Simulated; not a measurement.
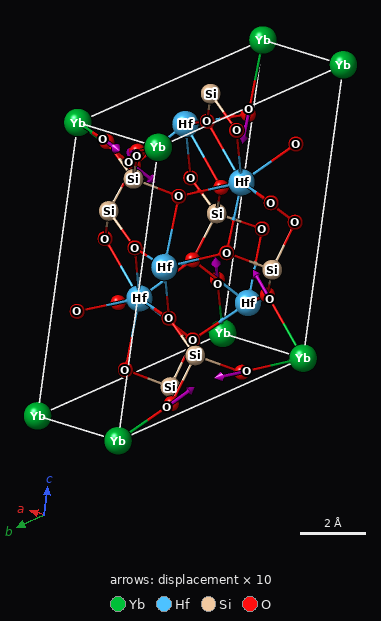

A relaxation of a defect cell of composition YbHf₅Si₆O₂₄ (cell charge −2). The starting structure is drawn; purple arrows show the displacements, 10 times their true length.

The picture is a ball-and-stick view of the cell of the calculation, seen from a free direction.

Theory: DFT PBE+U, scalar-relativistic, plane waves, PAW. Set-up: plane-wave cutoff 420 eV; k-point mesh 2 × 2 × 2; occupations gaussian; smearing width 0.02 eV; U Yb 6.0 eV; collinear spin; atoms relaxed in a fixed cell; force threshold 0.03 eV/Å; at most 40 steps.

> Describe the change and its energy.

Over 5 geometry steps the energy falls by 1.305 eV per cell of the calculation. The largest force component goes from 4.6 to 0.016 eV/Å. The largest moves, 0.10 Å, are those of O atoms. Hf and Si and Yb stay in place. The lattice vectors keep their values. Near-neighbour distances that change, for instance: O–Yb 2.366 → 2.466 Å, O–Yb 2.092 → 2.191 Å, O–Si 1.684 → 1.598 Å, Hf–O 2.245 → 2.207 Å. Bond angles that change, for instance: O–Si–O 102.4° → 109.5°, Hf–O–Si 155.9° → 162.1°, Hf–O–Si 96.8° → 100.9°. The program noted that the starting moments weren't kept.

Limits of the set-up: the periodic images lie only 6.6 Å apart, so the values are limited by the cell's size; the cell is charged, on a uniform background, and energies carry no finite-size correction.

The PBE+U relaxation behind this (36 atoms in its input) took 67 s of wall time on 8 threads of Arm Neoverse V2, with a peak memory of 2.9 GiB. Launch command: `dft run input.yaml --threads 8 --pin off --max-ram 16384MiB --backend cpu --events-out ev --progress --plain --runs-dir out`. The host was shared, and the program was a development build.
